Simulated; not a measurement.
**WN$_{2}$: density, localisation and related maps**

```yaml
crystal:
  lattice:
    - [2.84319, 0.00000, 0.00000]
    - [-1.42159, 2.46227, 0.00000]
    - [0.00000, 0.00000, 15.42060]
  atoms:
    - { symbol: W, position: [0.00000, 0.00000, 0.00000] }
    - { symbol: W, position: [0.66667, 0.33333, 0.33333] }
    - { symbol: W, position: [0.33333, 0.66667, 0.66667] }
    - { symbol: N, position: [0.00000, 0.00000, 0.26017] }
    - { symbol: N, position: [0.66667, 0.33333, 0.59350] }
    - { symbol: N, position: [0.33333, 0.66667, 0.92684] }
    - { symbol: N, position: [0.66667, 0.33333, 0.07316] }
    - { symbol: N, position: [0.33333, 0.66667, 0.40650] }
    - { symbol: N, position: [0.00000, 0.00000, 0.73983] }
```

Space group R-3m; computed pressure about 23 GPa in this cell.

Theory: DFT PBE+D3(BJ), scalar-relativistic, plane waves, PAW.

Core electrons are frozen (PAW), and the valence fields are smoothed inside the atomic spheres.

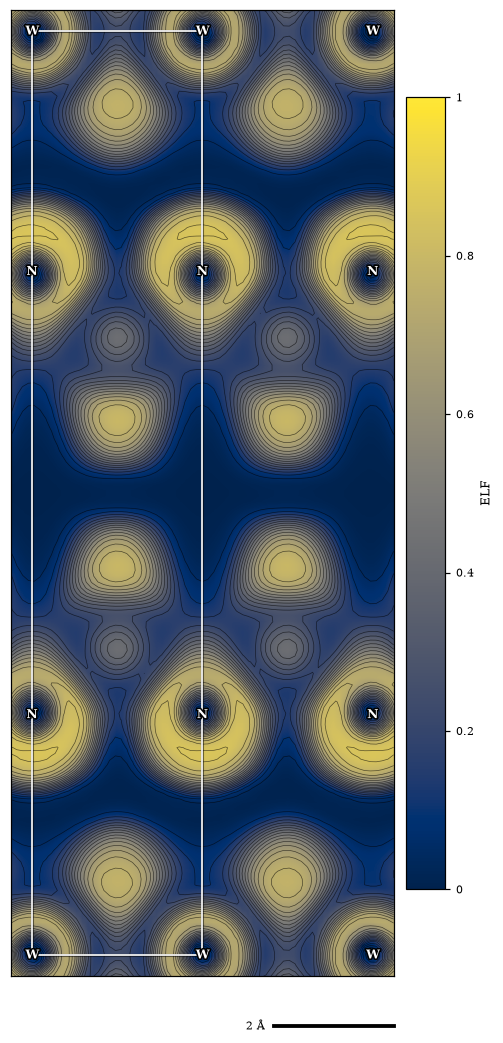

Figure 1. Electron localisation function on the (100) plane of the conventional cell.

### Describe what can be read from this map.

The plane passes through W and N nuclei.
Atoms just off the plane (W, 0.8 Å away and N, 0.8 Å away) can leave unmarked features too.
W–W (2.84 Å): the ELF is about 0.25 at the midpoint; no shared electron pair shows on this line.
The features right at W lie inside the PAW spheres, where the map follows smoothed inner orbitals and isn't to be read closely.

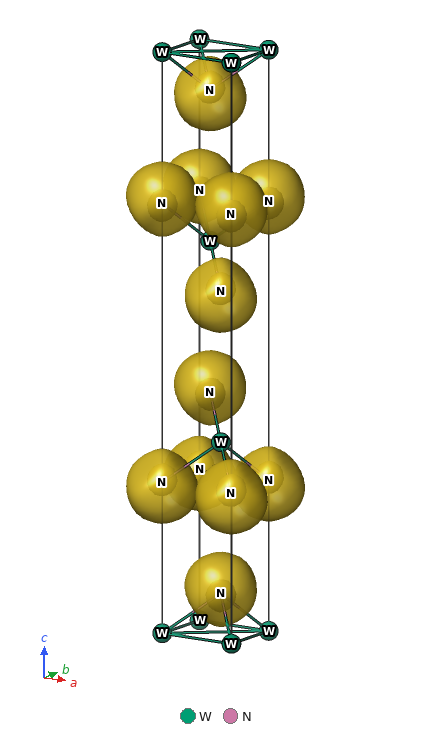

Figure 2. Isosurface of the electron localisation function at 0.65 (yellow), seen slightly off an axis. Only the valence region is drawn (cores and ρ < 0.01 e/Å³ removed). Sticks mark near contacts.

### Identify the bonds, lone pairs and shells in this picture.

The ELF exceeds this value in six regions wrapped around N (the valence shell of each), counted in one cell of 9 atoms. Regions shared between cells count once.


W–N (1.99 Å): the ELF peaks at about 0.80 in the valence shell of N, 0.6 Å from its nucleus, and drops to about 0.25 between the two atoms.

### Metal or insulator at this level of theory?

It is gapped, with a Kohn–Sham gap of 0.47 eV on the k-point mesh, an upper bound to the gap of this method.

Timing: the PBE+D3(BJ) single point behind this (3 atoms in its input) took 6 s of wall time on one thread of AMD EPYC 9R45 (Zen 5), with a peak memory of 0.52 GiB. Command: `dft run input.yaml --threads 1 --pin off --max-ram 2048MiB --backend cpu --events-out ev --progress --plain --runs-dir out`. The host was shared, and the program was a development build.
